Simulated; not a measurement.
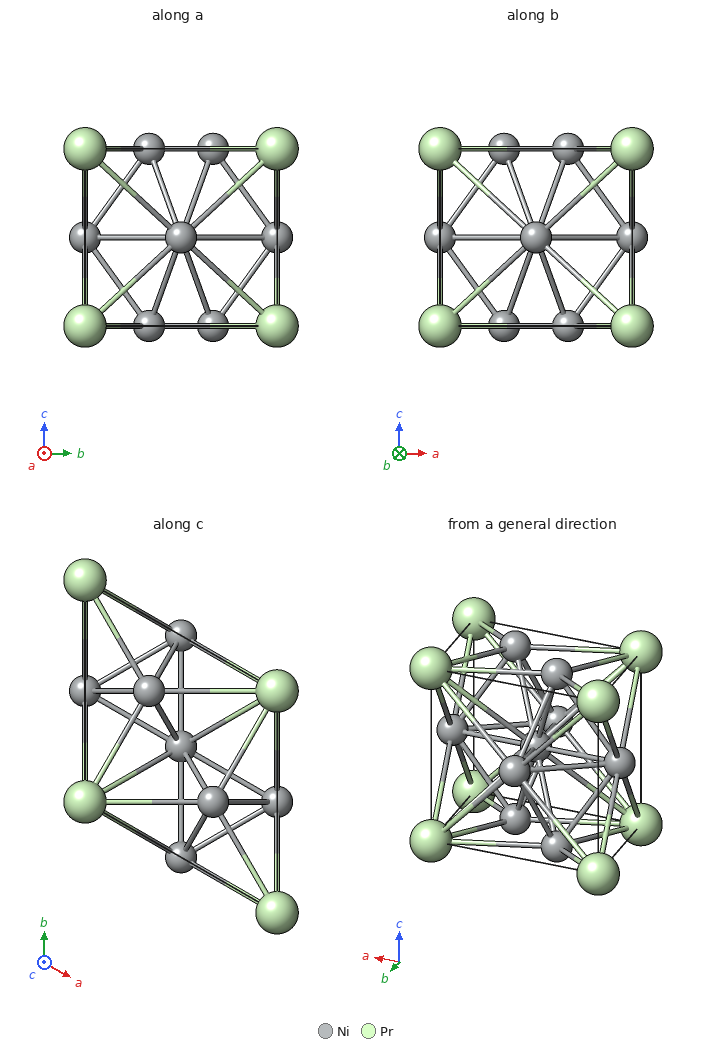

Crystal structure, ball-and-stick style, seen along the a axis, along the b axis, along the c axis and from a general direction. Lines trace the edges of the conventional unit cell.

Pairs joined by sticks: Ni–Ni up to 2.73 Å, Ni–Pr up to 3.27 Å (cut-off distances).

Work out the formula from the picture.

PrNi5. The cell holds 1 Pr, 5 Ni, counting shared atoms by their share.

Space group?

P6/mmm (No. 191), with Ni on 3g, Pr on 1a and Ni on 2c.

In how many dimensions do the bonds extend?

The bonds build a three-dimensional framework.

Provenance: a structure as deposited in the Crystallography Open Database, scaled to 98.5 % of the listed volume; not relaxed. It went into a calculation with the program.

The run behind this (6 atoms in its input) took 84 s of wall time on one thread (processor not recorded). The program was a development build.
